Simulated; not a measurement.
## Al: 7 runs along one coordinate

System: Al (Cmcm, 2 atoms in the cell).
Method: DFT PBE+D3(BJ), scalar-relativistic, plane waves, PAW, no spin polarisation.

The 7 runs differ only in the geometry, by a strain of the cell at fixed fractional positions. Against run 4, the strain is εxx = −0.98 η and εyy = η. The structure derives from a Materials Project entry.

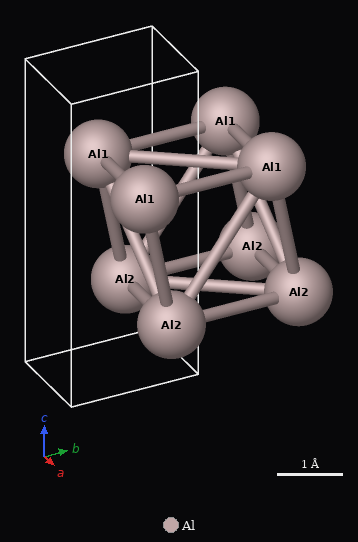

Figure 1. The structure of run 4 (ball-and-stick view of the cell of the calculation, repeated 2 × 2 × 1, seen slightly off an axis; atoms are numbered from 1 in the order of the input).

### Input of run 4
```yaml
crystal:
  lattice:
    - [2.840579905, 0.0, 0.0]
    - [-1.4202899525, 2.4113012036, 0.0]
    - [0.0, 0.0, 4.86685]
  atoms:
    - { symbol: Al, position: [0.6666666667, 0.3333333333, 0.75] }
    - { symbol: Al, position: [0.3333333333, 0.6666666667, 0.25] }
basis:
  ecutwfc: 420
kpoints:
  mp_grid: { grid: [18, 18, 10] }
hamiltonian:
  xc: pbe
  dispersion: d3bj
scf:
  occupations: { method: gaussian, width: 0.15 }
output:
  forces: true
  stress: true
  eigenvalues: true
```

Command:
```bash
dft run input.yaml --threads 1 --pin off --max-ram 2560MiB --backend cpu --events-out ev --progress --plain --runs-dir out
```

Lattice vectors (Å) and fractional positions of run 4:
```
   2.840580    0.000000    0.000000
  -1.420290    2.411301    0.000000
   0.000000    0.000000    4.866850
Al  0.666667  0.333333  0.750000
Al  0.333333  0.666667  0.250000
```

Run 5 differs from it as follows:
```diff
-    - [2.840579905, 0.0, 0.0]
-    - [-1.4202899525, 2.4113012036, 0.0]
+    - [2.8265176283, 0.0, 0.0]
+    - [-1.4132588141, 2.4234794925, 0.0]
```

### Results, with one run withheld

```tsv
run	strain parameter η (%)	free energy per atom, from the lowest run given (meV)	pressure (GPa)
1	−1.0101	1.72	−3.03
2	−0.7576	1.21	−3.06
3	−0.5051	0.75	−3.09
4	0.0000	0.00	−3.14
5	0.5051	?	?
6	2.0202	0.05	−3.15
7	3.0303	1.99	−3.06
```

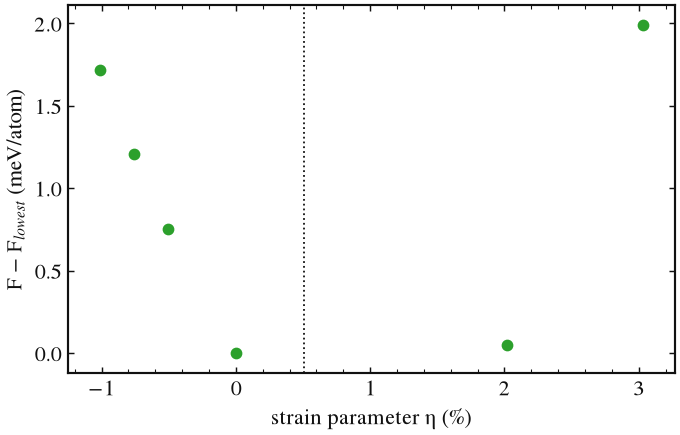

Figure 2. Free energy per atom of the runs given; the dotted line marks run 5.

Fit the runs given and predict run 5.

A cubic polynomial in the coordinate, fitted to the 6 runs given, misses them by at most 0.01 meV per atom. With x = η − 0.4629, it reads F = −0.4041 − 0.63959 x + 0.5725 x² + 0.015575 x³ (meV per atom). At run 5 it gives −0.43 meV per atom, and the run itself gives −0.53. The fit has its minimum at η = 1.0093 %.

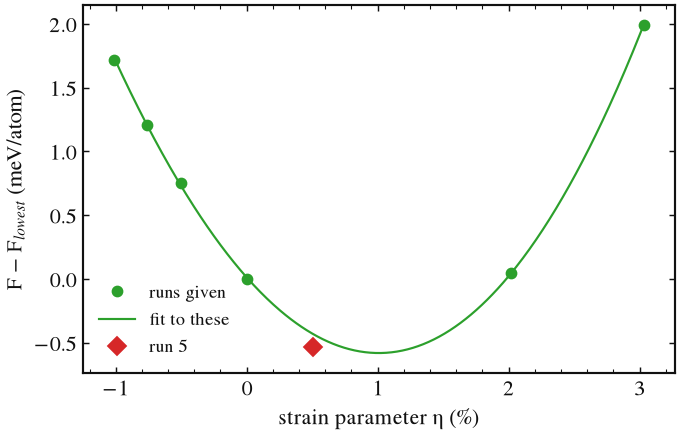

Figure 3. The fit and the withheld run.

### Output, shortened to warnings, some set-up lines, iterations and results (run 5)
```
Basis set: ecut = 420 eV, 665 PW (Γ), exchange–correlation on 40×40×72 points (8 copies of the dense FFT grid, shifted against one another)
Symmetry: 8 space group operations
k-points: 546 of 3240
Initial density: superposition of atomic densities (neutral atoms: chi_scale 0, normalization atom), corrected by the library's trained network
[...]
SCF iter   1: F=—  HF=-1075.602456 eV  |F-HF|=—  |Δ(HF+E_count)|=         —  Δρ=1.55e-3  dr2=9.02e-4  ethr=1.77e-3  ⟨swp⟩=5.1  Hψ=30430  notcnv=0
SCF iter   2: F=—  HF=-1075.602407 eV  |F-HF|=—  |Δ(HF+E_count)|=   4.86e-5  Δρ=9.46e-4  dr2=3.43e-4  ethr=1.50e-5  ⟨swp⟩=1.3  Hψ=8375  notcnv=0
SCF iter   3: F=—  HF=-1075.602332 eV  |F-HF|=—  |Δ(HF+E_count)|=   7.53e-5  Δρ=4.41e-5  dr2=6.60e-7  ethr=5.72e-6  ⟨swp⟩=1.3  Hψ=4054  notcnv=0
SCF iter   4: F=—  HF=-1075.602323 eV  |F-HF|=—  |Δ(HF+E_count)|=   8.63e-6  Δρ=1.30e-5  dr2=2.87e-8  ethr=1.10e-8  ⟨swp⟩=2.1  Hψ=5121  notcnv=0
SCF iter   5: F=-1075.602323 eV  HF=-1075.602323 eV  |F-HF|=3.85e-10  |Δ(HF+E_count)|=   3.68e-8  Δρ=1.42e-6  dr2=8.09e-10  ethr=4.78e-10  ⟨swp⟩=2.1  Hψ=5398  notcnv=0
SCF iter   6: F=-1075.602323 eV  HF=-1075.602323 eV  |F-HF|=6.14e-12  |Δ(HF+E_count)|=  3.23e-10  Δρ=2.16e-7  dr2=1.64e-11  ethr=1.35e-11  ⟨swp⟩=1.6  Hψ=12090  notcnv=0
SCF 1 converged in 6 iterations: F = -1075.602323 eV  dr2 = 1.64e-11
SCF converged after 6 iterations
Free energy (F): -1075.602323 eV
Harris-Foulkes:  -1075.602323 eV  (|F-HF|=6.14e-12)
Internal energy: -1075.593101 eV  (E = F + TS)
E sigma→0 (E₀):  -1075.597712 eV
Entropy (-TS):   -0.009222 eV (-4.611 meV/atom)
Fermi energy:    7.816604 eV
--- Per-component energies (eV) ---
  E_band       = 20.682705
  E_kinetic    = 45.223658
  E_local      = 19.323998  (includes V_loc(G=0)·N_el)
  E_nonlocal   = 20.764554
  E_hartree    = 0.212123
  E_xc         = -79.347715
  E_vxc        = -57.748957  (∫ρ·V_xc dr)
  E_paw        = -934.649367  (= ΣΔE_a)
  E_vpaw       = -7.304790  (= ΣTr[D̂ρ^β])
  E_aug_tail   = -0.000004  (compensation charges beyond the density's cutoff)
  E_ewald      = -146.454484
  E_disp       = -0.665863  (pairwise vdW)
  E_smearing   = -0.009222  (= −TS)
  E_closure    = 0.000000  (closes the sum)
  Σ components = -1075.602323   (vs F -1075.602323, Δ=0.00e0)
--- Forces (eV/Å), atoms counted from 1 ---
  atom   1  Al    -0.00000000    -0.00035685     0.00000000
  atom   2  Al     0.00000000     0.00035685     0.00000000
  max |Σ_I F_I| component: 0.00e0 eV/Å
--- Stress (GPa, compression-positive) ---
       -2.862053       0.000000       0.000000
        0.000000      -2.100653       0.000000
        0.000000       0.000000      -4.581707
  P = ⅓ Tr σ = -3.1815 GPa (-31.815 kbar)
```

Run times: 7 timed runs behind this (PBE+D3(BJ) single point; inputs of 2 atoms) took 7.3 to 9.2 s of wall time each (median 7.5 s), on one thread of Intel Xeon Platinum 8259CL (Skylake/Cascade Lake). The hosts were shared, so the times are rough. The program was a development build.
